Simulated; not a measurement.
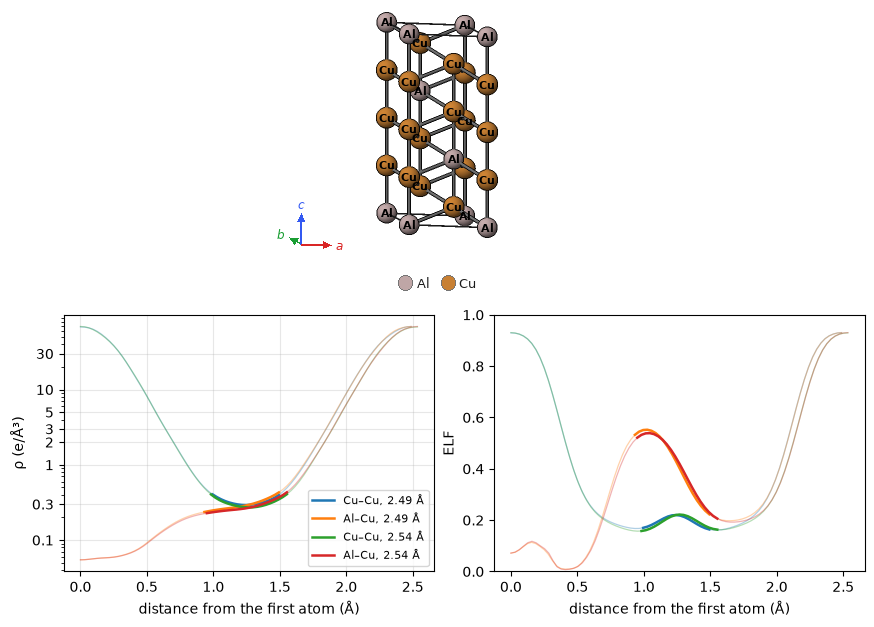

The picture shows: AlCu3. Valence electron density and electron localisation function along straight lines between neighbouring atoms. Thin, pale parts lie inside the atomic spheres. The structure is drawn too.

Space group R-3m; a structure from a database of computed crystals, not necessarily the ambient phase; changed on purpose from its base cell (biaxial strain in the a-b plane, c and atoms relaxed: +1.5 %); computed pressure about −3 GPa in this cell; computed without spin polarisation.

These are results of DFT r2SCAN, scalar-relativistic, plane waves, PAW, not measurements.

In a PAW calculation such maps are meaningful between the atoms, not at the nuclei.

Question: Compare the contacts.

Answer: Cu–Cu (2.49 Å): the density is about 0.29 e/Å³ at the midpoint; the ELF is about 0.20 at the midpoint; no shared electron pair shows on this line.
Al–Cu (2.49 Å): ρ is about 0.29 e/Å³ halfway; the ELF is about 0.45 at the midpoint.
Cu–Cu (2.54 Å): the density is about 0.27 e/Å³ at the midpoint; the ELF is about 0.20 at the midpoint: no shared electron pair shows on this line.
Al–Cu (2.54 Å): ρ at the midpoint is about 0.27 e/Å³; the ELF is about 0.40 at the midpoint.

The r2SCAN cell relaxation behind this (4 atoms in its input) took 3.8 min of wall time on one thread of Intel Xeon 6975P-C (Granite Rapids), with a peak memory of 1 GiB. The command was `dft run input.yaml --threads 1 --pin off --max-ram 2560MiB --backend cpu --events-out ev --progress --plain --runs-dir out`. The host was shared with other jobs. The program was a development build.
